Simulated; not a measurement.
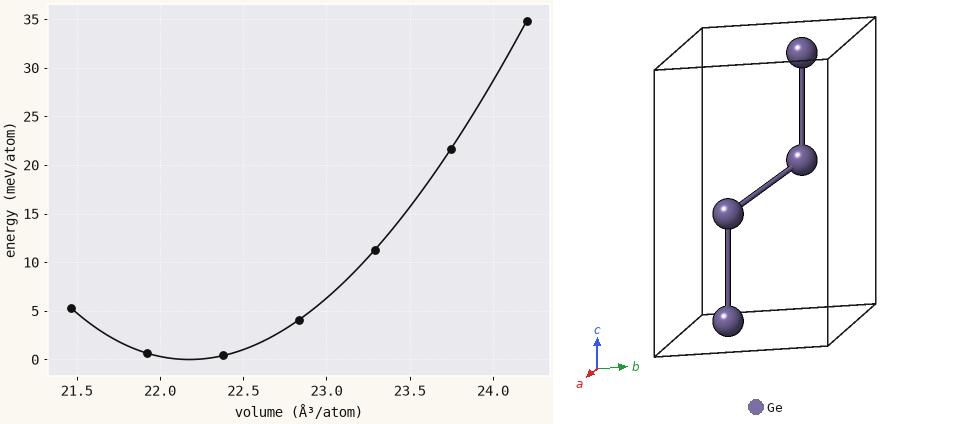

The figure shows the energy against volume for Ge, space group P6_3/mmc (No. 194). The conventional cell is drawn beside the plot.

Starting cell:
```
Ge
1.0
     3.99759    0.00000    0.00000
    -1.99879    3.46201    0.00000
     0.00000    0.00000    6.59938
Ge
4
Cartesian
  0.0000 2.3080 6.1843
  1.9988 1.1540 2.8846
  0.0000 2.3080 3.7148
  1.9988 1.1540 0.4151
```

How it was computed, with an electronic-structure code: plane-wave DFT, no spin polarisation; energies at scaled volumes of the given cell, shape and fractions fixed, counted from the fit's minimum, third-order Birch-Murnaghan fit. Level: LDA.

- k mesh: 8×8×4
- occupations: Fermi–Dirac
- smearing width: 0.05 eV
- potentials: built-in PAW
- wave cutoff: 420 eV
- density cutoff: 1680 eV

This calculation gives: equilibrium volume 22.18 Å³/atom and bulk modulus 70.5 GPa.

Now the level changes from LDA to PBEsol. How do these quantities change?

The equilibrium volume rises from 22.18 to 22.82 Å³/atom (+2.9 %) and the bulk modulus falls from 70.5 to 66.6 GPa (−5.5 %).

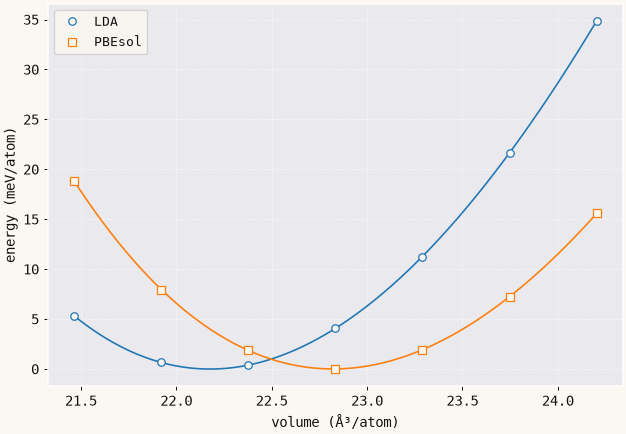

The two results together.

For both, limits of the calculation: the atomic fractions, and in a volume scan the shape, are frozen while scaling, which makes layered, chain and framework solids too stiff.

V0 and the bulk modulus come from third-order Birch–Murnaghan fits.

Wall time of the runs with 4 atoms in the input: PBEsol single point (7 runs), 4.2 to 5.6 s each; LDA single point (7 runs), 4 to 6.4 s each; PBEsol equation of state, 32 s; LDA equation of state, 36 s. They ran on 2 threads of Intel Xeon at 2.5 GHz (Skylake/Cascade Lake). This isn't a like-for-like benchmark. The hosts were shared with other jobs. The program was a development build.
